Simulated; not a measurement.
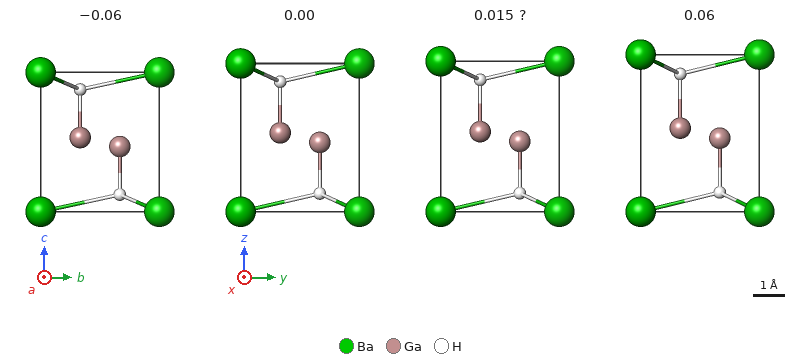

A scan of solid BaGa₂H₂ (P-3m1): the cell is strained along z alone, with the atoms kept at their fractional coordinates. x, y and z are the Cartesian axes of the input. A ball-and-stick model of the cell of the calculation, repeated 2 × 1 × 1 with one cell outlined, seen along the a axis.

The calculation used DFT r2SCAN, scalar-relativistic, plane waves, PAW. Settings: plane-wave cutoff 500 eV; k-point mesh 12 × 12 × 10; occupations gaussian; smearing width 0.15 eV; no spin polarisation. Energies (free energies at the smearing named) are counted from the cell as listed in its source, which wasn't relaxed.

```tsv
strain	energy change (meV/atom)
−0.060	28.0
−0.030	6.2
0.000	0.0
0.015	?
0.045	12.9
0.060	21.8
```

Question: Fill in the missing row.

Answer: A straight line between the two neighbours gives 4.3 meV/atom. A cubic through the four nearest rows (−0.030, 0.000, 0.045, 0.060) gives, with Lagrange weights, (−0.1000)(6.2) + (0.7500)(0.0) + (0.6000)(12.9) + (−0.2500)(21.8) = 1.7 meV/atom. The calculation gives 1.7 meV/atom, so the cubic is right to the digits shown and the straight line 2.6 meV/atom too high, as the curve bends upwards here.

The whole profile:

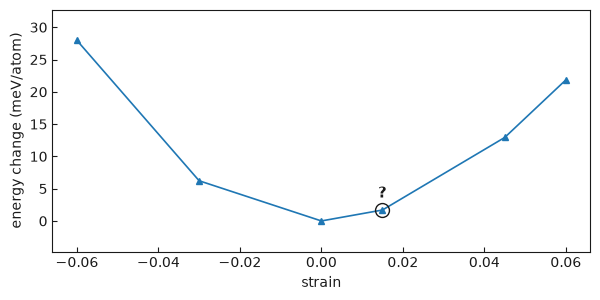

Cost: 6 of the runs behind this (r2SCAN single point; inputs of 5 atoms) took 49 to 56 s of wall time each (median 52 s), on one thread of Arm Neoverse V1. Launch command: `dft run input.yaml --threads 1 --pin off --max-ram 2560MiB --backend cpu --events-out ev --progress --plain --runs-dir out`. The hosts were shared, so the times are rough. The program was a development build.
